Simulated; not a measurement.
**Geometry relaxation of C (part 2 of 2)**

C (slab, 4 atoms in the cell); DFT PBE+D3(BJ), scalar-relativistic, plane waves, PAW, PAW set soft_1, no spin polarisation; cutoff 420 eV, 15×15×1 k-mesh, Gaussian smearing of 0.1 eV. The structure derives from an entry of the Crystallography Open Database. The input holds or restrains some coordinates.

Geometry of the input (Å; fractional positions):
```
2.4657  0.0000  0.0000
-1.2328  2.1353  0.0000
0.0000  0.0000  17.5001
C  0.6667  0.3333  0.2571
C  0.3333  0.6667  0.2571
C  0.6667  0.6667  0.4611
C  0.3333  1.0000  0.4611
```

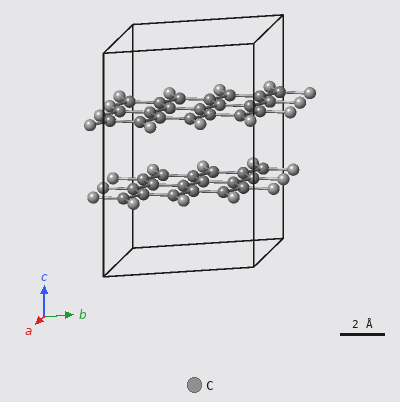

The geometry at step 1 of the log (ball-and-stick view of the 3 × 3 repeat of the cell, with the vacuum cut short, seen slightly off an axis; neighbours outside the cell are drawn fainter).

**Log, continued**
```
SCF iter   1: F=—  HF=-1004.314647 eV  |F-HF|=—  |Δ(HF+E_count)|=         —  Δρ=1.97e-2  dr2=3.22e-1  ethr=1.97e-3  p=-0.000 e·Å  D=-2.17e-7 V/Å  ΔV_dip=0.00 eV  dr2_dipole=8.99e-3  V_vac-E_F(+/−)=4.28/4.28 eV  ⟨swp⟩=1.0  Hψ=9358  notcnv=0
efield: sawtooth ramp at fractional position 0.8391 (handed on by an earlier solve), width 0.0400; the density the first Hamiltonian is built on has a dipole p = -0.000 e·Å; the dipole correction subtracts the counter field D = -2.17e-7 V/Å, which shifts the + side's vacuum level by +0.00 eV against the − side's; the planar-averaged density in the ramp window peaks in size at 4.2e-7 e/Å³
preconditioner: auto → none  [insulator: Δε(μ)=0.341 eV  Ē_g=15.010 eV  σ=0.100 eV  W_gap=0.98  n_scr=10 (ndim 8)  ℏωp=15.5 eV  f_vac=0.600  D(μ)=0.01/eV (n_scr^D=0)  ε∞_Penn≈2.1]
SCF iter   2: F=—  HF=-1004.249590 eV  |F-HF|=—  |Δ(HF+E_count)|=   6.51e-2  Δρ=6.35e-3  dr2=1.09e-1  ethr=1.97e-3  p=0.048 e·Å  D=9.39e-2 V/Å  ΔV_dip=-1.64 eV  dr2_dipole=3.11e-2  V_vac-E_F(+/−)=2.99/4.64 eV  ⟨swp⟩=3.3  Hψ=4071  notcnv=0
SCF iter   3: F=—  HF=-1004.223169 eV  |F-HF|=—  |Δ(HF+E_count)|=   2.64e-2  Δρ=5.17e-3  dr2=3.19e-2  ethr=6.81e-4  p=-0.011 e·Å  D=-2.19e-2 V/Å  ΔV_dip=0.38 eV  dr2_dipole=7.99e-3  V_vac-E_F(+/−)=4.37/3.99 eV  ⟨swp⟩=3.0  Hψ=3880  notcnv=0  defer=1
SCF iter   4: F=—  HF=-1004.217183 eV  |F-HF|=—  |Δ(HF+E_count)|=   5.99e-3  Δρ=2.63e-3  dr2=6.50e-3  ethr=2.00e-4  p=0.008 e·Å  D=1.49e-2 V/Å  ΔV_dip=-0.26 eV  dr2_dipole=1.06e-3  V_vac-E_F(+/−)=4.16/4.42 eV  ⟨swp⟩=3.1  Hψ=3011  notcnv=0
SCF iter   5: F=—  HF=-1004.215836 eV  |F-HF|=—  |Δ(HF+E_count)|=   1.35e-3  Δρ=1.12e-3  dr2=5.29e-4  ethr=4.06e-5  p=0.001 e·Å  D=2.91e-3 V/Å  ΔV_dip=-0.05 eV  dr2_dipole=2.68e-5  V_vac-E_F(+/−)=4.25/4.30 eV  ⟨swp⟩=1.5  Hψ=2133  notcnv=0
SCF iter   6: F=—  HF=-1004.215836 eV  |F-HF|=—  |Δ(HF+E_count)|=   2.19e-7  Δρ=3.06e-4  dr2=3.07e-5  ethr=3.31e-6  p=0.000 e·Å  D=5.44e-4 V/Å  ΔV_dip=-0.01 eV  dr2_dipole=1.69e-6  V_vac-E_F(+/−)=4.27/4.28 eV  ⟨swp⟩=2.1  Hψ=1909  notcnv=0
SCF iter   7: F=—  HF=-1004.215849 eV  |F-HF|=—  |Δ(HF+E_count)|=   1.26e-5  Δρ=4.66e-5  dr2=1.34e-6  ethr=1.92e-7  p=0.000 e·Å  D=2.82e-5 V/Å  ΔV_dip=-0.00 eV  dr2_dipole=9.49e-10  V_vac-E_F(+/−)=4.27/4.27 eV  ⟨swp⟩=2.2  Hψ=2191  notcnv=0
SCF iter   8: F=—  HF=-1004.215849 eV  |F-HF|=—  |Δ(HF+E_count)|=   5.41e-7  Δρ=8.81e-6  dr2=1.88e-7  ethr=8.37e-9  p=0.000 e·Å  D=5.32e-5 V/Å  ΔV_dip=-0.00 eV  dr2_dipole=4.51e-8  V_vac-E_F(+/−)=4.27/4.27 eV  ⟨swp⟩=2.5  Hψ=2020  notcnv=0
iter 9 did not close the SCF: its close was put off until two iterations running show no level that it waits for move by more than its bar (scf_convergence_deferred on its scf_iter line)
SCF iter   9: F=-1004.215849 eV  HF=-1004.215849 eV  |F-HF|=1.10e-8  |Δ(HF+E_count)|=   3.52e-8  Δρ=2.03e-6  dr2=1.11e-8  ethr=6.96e-11  p=0.000 e·Å  D=8.58e-6 V/Å  ΔV_dip=-0.00 eV  dr2_dipole=2.21e-9  V_vac-E_F(+/−)=4.27/4.27 eV  ⟨swp⟩=10.7  Hψ=11141  notcnv=0
iter 10 did not close the SCF: its close was put off until two iterations running show no level that it waits for move by more than its bar (scf_convergence_deferred on its scf_iter line)
SCF iter  10: F=-1004.215849 eV  HF=-1004.215849 eV  |F-HF|=3.82e-10  |Δ(HF+E_count)|=   1.61e-9  Δρ=8.59e-7  dr2=6.65e-10  ethr=6.91e-11  p=-0.000 e·Å  D=-2.77e-6 V/Å  ΔV_dip=0.00 eV  dr2_dipole=5.78e-11  V_vac-E_F(+/−)=4.27/4.27 eV  ⟨swp⟩=6.7  Hψ=7898  notcnv=0
SCF iter  11: F=-1004.215849 eV  HF=-1004.215849 eV  |F-HF|=3.64e-11  |Δ(HF+E_count)|=  5.91e-12  Δρ=1.92e-7  dr2=5.89e-11  ethr=4.15e-12  p=-0.000 e·Å  D=-1.14e-6 V/Å  ΔV_dip=0.00 eV  dr2_dipole=5.34e-12  V_vac-E_F(+/−)=4.27/4.27 eV  ⟨swp⟩=5.0  Hψ=7369  notcnv=0
SCF 2 converged in 11 iterations: F = -1004.215849 eV  dr2 = 5.89e-11
  greatest PAW one-centre occupation: 0.673 electrons in one spin orbital (limit 2), on the C atom at site 0 (counted from 0), in its partial waves of l = 0
relax step   2: F+E_penalty+E_count = -1004.21584935 eV  Δ(F+E_penalty+E_count) = -1.578e-3 eV  max|allowed force component| = 2.044e-2 eV/Å  Δτ_max = 0.1334 Å  (11 SCF iters, accepted)
SCF iter   1: F=—  HF=-1004.219384 eV  |F-HF|=—  |Δ(HF+E_count)|=         —  Δρ=3.67e-3  dr2=1.13e-2  ethr=6.78e-4  p=-0.000 e·Å  D=-1.04e-6 V/Å  ΔV_dip=0.00 eV  dr2_dipole=3.38e-4  V_vac-E_F(+/−)=4.27/4.27 eV  ⟨swp⟩=2.6  Hψ=4627  notcnv=0
efield: sawtooth ramp at fractional position 0.8391 (handed on by an earlier solve), width 0.0400; the density the first Hamiltonian is built on has a dipole p = -0.000 e·Å; the dipole correction subtracts the counter field D = -1.04e-6 V/Å, which shifts the + side's vacuum level by +0.00 eV against the − side's; the planar-averaged density in the ramp window peaks in size at 2.9e-7 e/Å³
preconditioner: auto → none  [insulator: Δε(μ)=0.320 eV  Ē_g=14.932 eV  σ=0.100 eV  W_gap=0.98  n_scr=10 (ndim 8)  ℏωp=15.5 eV  f_vac=0.592  D(μ)=0.02/eV (n_scr^D=0)  ε∞_Penn≈2.1]
SCF iter   2: F=—  HF=-1004.217422 eV  |F-HF|=—  |Δ(HF+E_count)|=   1.96e-3  Δρ=1.25e-3  dr2=6.15e-3  ethr=7.07e-5  p=-0.009 e·Å  D=-1.82e-2 V/Å  ΔV_dip=0.32 eV  dr2_dipole=2.10e-3  V_vac-E_F(+/−)=4.52/4.20 eV  ⟨swp⟩=2.0  Hψ=3093  notcnv=0
SCF iter   3: F=—  HF=-1004.216653 eV  |F-HF|=—  |Δ(HF+E_count)|=   7.69e-4  Δρ=1.14e-3  dr2=3.52e-3  ethr=3.84e-5  p=0.004 e·Å  D=8.36e-3 V/Å  ΔV_dip=-0.15 eV  dr2_dipole=1.15e-3  V_vac-E_F(+/−)=4.22/4.37 eV  ⟨swp⟩=2.4  Hψ=2639  notcnv=0
SCF iter   4: F=—  HF=-1004.215975 eV  |F-HF|=—  |Δ(HF+E_count)|=   6.78e-4  Δρ=6.62e-4  dr2=3.37e-4  ethr=2.20e-5  p=0.000 e·Å  D=5.49e-4 V/Å  ΔV_dip=-0.01 eV  dr2_dipole=3.32e-5  V_vac-E_F(+/−)=4.26/4.27 eV  ⟨swp⟩=1.6  Hψ=1464  notcnv=0
SCF iter   5: F=—  HF=-1004.215916 eV  |F-HF|=—  |Δ(HF+E_count)|=   5.90e-5  Δρ=2.49e-4  dr2=2.92e-5  ethr=2.11e-6  p=0.000 e·Å  D=3.30e-4 V/Å  ΔV_dip=-0.01 eV  dr2_dipole=2.96e-6  V_vac-E_F(+/−)=4.27/4.28 eV  ⟨swp⟩=2.4  Hψ=1874  notcnv=0
SCF iter   6: F=—  HF=-1004.215914 eV  |F-HF|=—  |Δ(HF+E_count)|=   2.19e-6  Δρ=6.25e-5  dr2=1.28e-6  ethr=1.83e-7  p=0.000 e·Å  D=1.41e-4 V/Å  ΔV_dip=-0.00 eV  dr2_dipole=1.12e-7  V_vac-E_F(+/−)=4.27/4.27 eV  ⟨swp⟩=2.0  Hψ=1990  notcnv=0
SCF iter   7: F=—  HF=-1004.215916 eV  |F-HF|=—  |Δ(HF+E_count)|=   1.66e-6  Δρ=8.00e-6  dr2=2.06e-8  ethr=1.63e-10  p=0.000 e·Å  D=1.09e-5 V/Å  ΔV_dip=-0.00 eV  dr2_dipole=1.39e-9  V_vac-E_F(+/−)=4.27/4.27 eV  ⟨swp⟩=10.6  Hψ=11845  notcnv=0
SCF iter   8: F=-1004.215916 eV  HF=-1004.215916 eV  |F-HF|=1.66e-11  |Δ(HF+E_count)|=   1.19e-8  Δρ=7.71e-7  dr2=3.38e-10  ethr=1.29e-10  p=0.000 e·Å  D=2.08e-6 V/Å  ΔV_dip=-0.00 eV  dr2_dipole=3.34e-12  V_vac-E_F(+/−)=4.27/4.27 eV  ⟨swp⟩=6.3  Hψ=8141  notcnv=0
SCF 3 converged in 8 iterations: F = -1004.215916 eV  dr2 = 3.38e-10
relax step   3: F+E_penalty+E_count = -1004.21591569 eV  Δ(F+E_penalty+E_count) = -6.634e-5 eV  max|allowed force component| = 4.699e-3 eV/Å  Δτ_max = 0.0245 Å  (8 SCF iters, accepted)
SCF iter   1: F=—  HF=-1004.216055 eV  |F-HF|=—  |Δ(HF+E_count)|=         —  Δρ=7.24e-4  dr2=4.39e-4  ethr=2.75e-5  p=0.000 e·Å  D=2.05e-6 V/Å  ΔV_dip=-0.00 eV  dr2_dipole=1.25e-5  V_vac-E_F(+/−)=4.27/4.27 eV  ⟨swp⟩=2.2  Hψ=4386  notcnv=0
efield: sawtooth ramp at fractional position 0.8391 (handed on by an earlier solve), width 0.0400; the density the first Hamiltonian is built on has a dipole p = 0.000 e·Å; the dipole correction subtracts the counter field D = 2.05e-6 V/Å, which shifts the + side's vacuum level by -0.00 eV against the − side's; the planar-averaged density in the ramp window peaks in size at 1.6e-7 e/Å³
preconditioner: auto → none  [insulator: Δε(μ)=0.324 eV  Ē_g=14.939 eV  σ=0.100 eV  W_gap=0.98  n_scr=10 (ndim 8)  ℏωp=15.5 eV  f_vac=0.593  D(μ)=0.01/eV (n_scr^D=0)  ε∞_Penn≈2.1]
SCF iter   2: F=—  HF=-1004.215978 eV  |F-HF|=—  |Δ(HF+E_count)|=   7.69e-5  Δρ=2.46e-4  dr2=2.40e-4  ethr=2.74e-6  p=0.002 e·Å  D=3.51e-3 V/Å  ΔV_dip=-0.06 eV  dr2_dipole=8.20e-5  V_vac-E_F(+/−)=4.22/4.29 eV  ⟨swp⟩=2.0  Hψ=2772  notcnv=0
SCF iter   3: F=—  HF=-1004.215954 eV  |F-HF|=—  |Δ(HF+E_count)|=   2.41e-5  Δρ=2.28e-4  dr2=1.57e-4  ethr=1.50e-6  p=-0.001 e·Å  D=-1.76e-3 V/Å  ΔV_dip=0.03 eV  dr2_dipole=5.26e-5  V_vac-E_F(+/−)=4.28/4.25 eV  ⟨swp⟩=2.0  Hψ=1766  notcnv=0
SCF iter   4: F=—  HF=-1004.215925 eV  |F-HF|=—  |Δ(HF+E_count)|=   2.92e-5  Δρ=1.32e-4  dr2=1.46e-5  ethr=9.83e-7  p=-0.000 e·Å  D=-1.73e-4 V/Å  ΔV_dip=0.00 eV  dr2_dipole=1.84e-6  V_vac-E_F(+/−)=4.27/4.27 eV  ⟨swp⟩=1.5  Hψ=1409  notcnv=0
SCF iter   5: F=—  HF=-1004.215921 eV  |F-HF|=—  |Δ(HF+E_count)|=   4.08e-6  Δρ=5.00e-5  dr2=1.37e-6  ethr=9.13e-8  p=-0.000 e·Å  D=-9.52e-5 V/Å  ΔV_dip=0.00 eV  dr2_dipole=2.07e-7  V_vac-E_F(+/−)=4.27/4.27 eV  ⟨swp⟩=2.4  Hψ=1856  notcnv=0
SCF iter   6: F=—  HF=-1004.215920 eV  |F-HF|=—  |Δ(HF+E_count)|=   1.43e-6  Δρ=1.21e-5  dr2=5.06e-8  ethr=8.56e-9  p=-0.000 e·Å  D=-3.14e-5 V/Å  ΔV_dip=0.00 eV  dr2_dipole=5.78e-9  V_vac-E_F(+/−)=4.27/4.27 eV  ⟨swp⟩=2.2  Hψ=1978  notcnv=0
SCF iter   7: F=-1004.215920 eV  HF=-1004.215920 eV  |F-HF|=1.46e-10  |Δ(HF+E_count)|=   1.75e-8  Δρ=1.50e-6  dr2=7.90e-10  ethr=5.62e-11  p=-0.000 e·Å  D=-3.15e-6 V/Å  ΔV_dip=0.00 eV  dr2_dipole=8.32e-11  V_vac-E_F(+/−)=4.27/4.27 eV  ⟨swp⟩=9.8  Hψ=9572  notcnv=0
SCF 4 converged in 7 iterations: F = -1004.215920 eV  dr2 = 7.90e-10
relax step   4: F+E_penalty+E_count = -1004.21591958 eV  Δ(F+E_penalty+E_count) = -3.886e-6 eV  max|allowed force component| = 6.762e-5 eV/Å  Δτ_max = 0.0048 Å  (7 SCF iters, accepted)
WARN: The output density's exchange-correlation potential varies sharply where the density is thin. Do not read a vacuum level from v_tot or v_xc, or from such a field of the output density. On a cell that repeats whose density bears no net charge and no dipole along the vacuum's axis use v_es (v_loc + v_h of the components); under efield.dipole_correction with no amplitude use v_es + v_field, which holds any external_charges[].barrier, or the levels of the report's work_function block, which leave it out; under a non-zero efield.amplitude the vacuum is tilted and has no level; on a cell that repeats and bears such a dipole with no correction it is tilted too, and efield.dipole_correction with no amplitude gives each side of its ramp a level where efield: is served; in a cell that repeats whose density bears a net charge (total_charge, or a fill off its count) it is curved and has none; of a slab under crystal.periodic whose density bears no net charge use v_es, which has a level on each side, short of where the two are joined; of another it falls or rises all the way out and has none; of a slab beside external_charges read slab_vacuum_level instead, which it has where they leave it neutral. The grid or the basis barely resolves most such structure, and the values can differ between equally converged runs; as a rule a tighter scf.convergence.dr2_threshold does not remove it. Where the density itself ripples (under the LDA too) a higher basis.ecutwfc lessens it. The files hold the spikes' plane waves up to the density's cutoff. Files: v_tot_of_output_density and the like, and their columns of v_z.tsv (output.write_potential); v_xc_of_output_density and the like, and their columns of v_comp_z.tsv (output.write_potential_components). Measured: with its Gaussian average of σ = 0.25 Å subtracted twice, the exchange-correlation potential is over 0.1 eV at 22 of the grid points where the equally averaged density (valence and model cores) is under 1e-3 e/Å³, and 0.196 eV at the most among them, at an averaged density of 2.4e-7 e/Å³. The input density's (outcome.potential() and, of a run that writes arrays, v_tot and v_xc) is over 0.1 eV, so measured, at 20 points of its own thin density, 0.162 eV at the most. See output.write_potential in the manual, Limitations
SCF converged after 7 iterations
Free energy (F): -1004.215920 eV
Harris-Foulkes:  -1004.215920 eV  (|F-HF|=1.46e-10)
Internal energy: -1004.215847 eV  (E = F + TS)
E sigma→0 (E₀):  -1004.215883 eV
Entropy (-TS):   -0.000073 eV (-0.018 meV/atom)
Fermi energy:    0.057318 eV
Dipole field:    D = 0.000015 V/Å  (p = 0.000008 e·Å, saw-weighted, corrected)
Work function:   Φ+ = 4.2715 eV   Φ− = 4.2718 eV
Levels:          The Fermi level and band energies are counted from a zero that moves with the ramp; work functions are not
--- Per-component energies (eV) ---
  E_band       = -145.325940
  E_kinetic    = 353.974455
  E_local      = -5975.034672  (includes V_loc(G=0)·N_el)
  E_nonlocal   = 93.740861
  E_hartree    = 2822.297852
  E_xc         = -187.789438
  E_vxc        = -231.242301  (∫ρ·V_xc dr)
  E_paw        = -400.389559  (= ΣΔE_a)
  E_vpaw       = -31.359759  (= ΣTr[D̂ρ^β])
  E_aug_tail   = 0.000065  (compensation charges beyond the density's cutoff)
  E_efield     = 0.000000  (sawtooth field / dipole correction)
  E_vefield    = 0.000014  (∫n·V_field dr)
  E_ewald      = 2289.454428
  E_disp       = -0.469839  (pairwise vdW)
  E_smearing   = -0.000073  (= −TS)
  E_closure    = -0.000000  (closes the sum)
  Σ components = -1004.215920   (vs F -1004.215920, Δ=0.00e0)
--- Forces (eV/Å), atoms counted from 1 ---
  atom   1  C      0.00242634    -0.00677378     0.00006762
  atom   2  C      0.00465632    -0.00549374    -0.00002852
  atom   3  C     -0.00466100     0.00549125    -0.00002215
  atom   4  C     -0.00242162     0.00677613    -0.00002195
  max |Σ_I F_I| component: 5.00e-6 eV/Å
--- Band table (eV; the first three rows and the last of 113) ---
  k-point 0: bands = ["-19.5210", "-19.4015", "-7.9706", "-7.1325", "-2.9754", "-2.9751", "-2.9686", "-2.9683", "3.4430", "3.9050", "4.8065", "6.5888"]
  k-point 1: bands = ["-19.4157", "-19.2970", "-7.8433", "-7.0087", "-3.4021", "-3.3919", "-3.1969", "-3.1921", "3.5845", "4.0477", "4.9494", "6.7303"]
  k-point 2: bands = ["-19.1004", "-18.9841", "-7.4634", "-6.6397", "-4.5360", "-4.5156", "-3.7622", "-3.7554", "4.0089", "4.4752", "5.3782", "7.1205"]
  k-point 112: bands = ["-15.1510", "-15.0611", "-12.0394", "-11.9740", "-6.6102", "-6.5920", "-3.1122", "-2.4612", "2.1657", "2.7603", "7.9189", "7.9999"]
--- Relaxed structure (4 steps of the walk, 4 accepted, 0 SCFs on fresh bases) ---
  F+E_penalty+E_count = -1004.21591958 eV   max|allowed force component| = 6.762e-5 eV/Å
  atoms:
    - { symbol: C, position: [0.6666666666999999, 0.33333333334999987, 0.25714272723261045] }
    - { symbol: C, position: [0.3333333332999999, 0.6666666666499999, 0.25714289155000003] }
    - { symbol: C, position: [0.6666666666999999, 0.6666666666999999, 0.45464315951710893] }
    - { symbol: C, position: [0.3333333332999999, 0.9999999999999999, 0.4546431595018769] }
```

**Trajectory as extended XYZ (Å, eV, eV/Å), 4 frames, from step=1 to step=4**
```
4
Lattice="2.4657 0.0000 0.0000 -1.2328 2.1353 0.0000 0.0000 0.0000 17.5001" Properties=species:S:1:pos:R:3:forces:R:3 step=1 energy=-1004.21427
C     1.2328    0.7118    4.5000    0.0014  -0.0044   0.0134
C     0.0000    1.4235    4.5000    0.0031  -0.0035   0.0134
C     0.8219    1.4235    8.0701   -0.0031   0.0035  -0.0133
C    -0.4109    2.1353    8.0701   -0.0014   0.0044  -0.0133
4
Lattice="2.4657 0.0000 0.0000 -1.2328 2.1353 0.0000 0.0000 0.0000 17.5001" Properties=species:S:1:pos:R:3:forces:R:3 step=2 energy=-1004.21585
C     1.2328    0.7118    4.5011    0.0027  -0.0073  -0.0204
C     0.0000    1.4235    4.5000    0.0050  -0.0060   0.0142
C     0.8219    1.4235    7.9366   -0.0050   0.0060   0.0031
C    -0.4109    2.1353    7.9366   -0.0026   0.0073   0.0031
4
Lattice="2.4657 0.0000 0.0000 -1.2328 2.1353 0.0000 0.0000 0.0000 17.5001" Properties=species:S:1:pos:R:3:forces:R:3 step=3 energy=-1004.21592
C     1.2328    0.7118    4.4998    0.0024  -0.0067   0.0047
C     0.0000    1.4235    4.5000    0.0046  -0.0054  -0.0032
C     0.8219    1.4235    7.9611   -0.0046   0.0054  -0.0008
C    -0.4109    2.1353    7.9611   -0.0024   0.0067  -0.0008
4
Lattice="2.4657 0.0000 0.0000 -1.2328 2.1353 0.0000 0.0000 0.0000 17.5001" Properties=species:S:1:pos:R:3:forces:R:3 step=4 energy=-1004.21592
C     1.2328    0.7118    4.5000    0.0024  -0.0068   0.0001
C     0.0000    1.4235    4.5000    0.0047  -0.0055   0.0000
C     0.8219    1.4235    7.9563   -0.0047   0.0055   0.0000
C    -0.4109    2.1353    7.9563   -0.0024   0.0068   0.0000
```

**Summary**

```csv
quantity,value
outcome,converged under the restraints of the input
electrons treated,16
free energy,−1004.2159 eV
"vacuum level above the Fermi level, top face",4.27 eV
"vacuum level above the Fermi level, bottom face",4.27 eV
Fermi energy,0.057 eV
gap on the k-point mesh,0.32 eV
final volume,92.14 Å³
vacuum level above the Fermi level (upper face),4.27 eV
"largest force (length of the vector) at the end, held atoms and coordinates included",0.007 eV/Å
hardware,"1 thread of Arm Neoverse V2, 24 GiB of memory available, shared host"
wall time,69 s
peak memory,0.44 GiB
```

**Remarks**

Notes on the run: the structure was made exactly symmetric; the exchange-correlation potential is rough where the density is thin.
